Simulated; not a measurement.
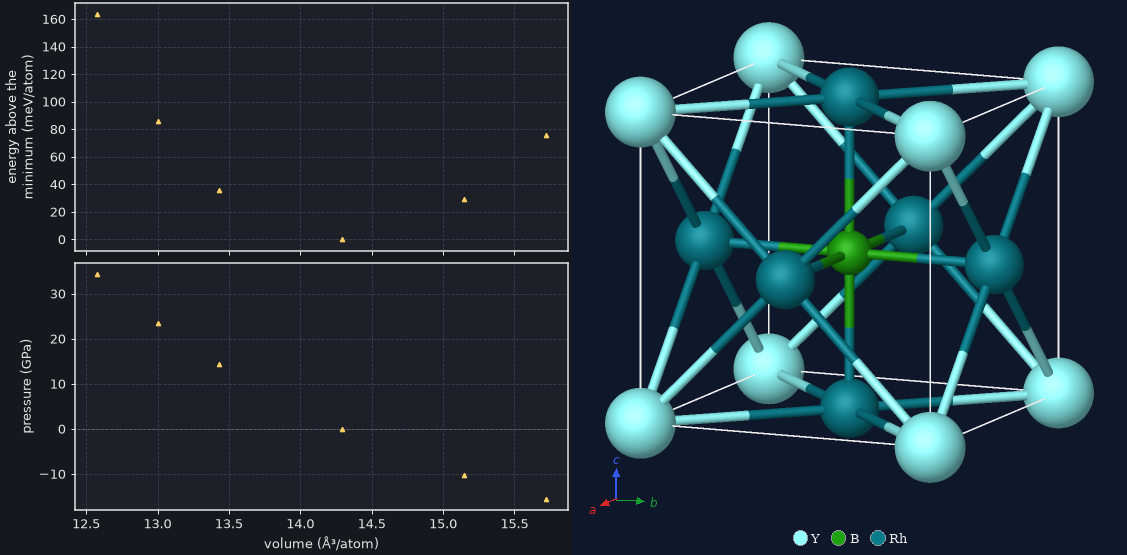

The picture above shows the energy above the minimum and pressure against volume for YBRh₃, space group Pm-3m (No. 221). The conventional cell is drawn beside the plot.

The given structure:
```
CELL_PARAMETERS angstrom
4.14966 0.00000 0.00000
0.00000 4.14966 0.00000
0.00000 0.00000 4.14966
ATOMIC_POSITIONS crystal
Y 0.00000 0.00000 0.00000
B 0.50000 0.50000 0.50000
Rh 0.00000 0.50000 0.50000
Rh 0.50000 0.00000 0.50000
Rh 0.50000 0.50000 0.00000
```

How it was computed, with an electronic-structure code: third-order Birch-Murnaghan fit to density functional energies at scaled volumes of the given relaxed cell, shape and atoms relaxed at each volume (as far as symmetry leaves them free); energies count from the fitted minimum; plane waves with PAW datasets, Γ-centred k mesh. Level: PBEsol, no spin polarisation.

| setting | value |
| --- | --- |
| wave cutoff | 420 eV |
| k mesh | 8×8×8 |
| occupations | Gaussian |
| smearing width | 0.1 eV |

The points at volume 13.862 Å³/atom and 14.720 Å³/atom are left out of the plot. What values does the calculation give there?

```tsv
volume (Å³/atom)	energy above the minimum (meV/atom)	pressure (GPa)
13.862	8.4	6.57
14.720	7.8	-5.59
```

Wall-clock times with 5 atoms in the input, where recorded: PBEsol single point (7 runs), 4.8 to 7 s each; PBEsol cell relaxation, 24 s. They ran on one thread of Arm Neoverse V1. Each time covers all that its run computed. The hosts were shared, and the program was a development build.
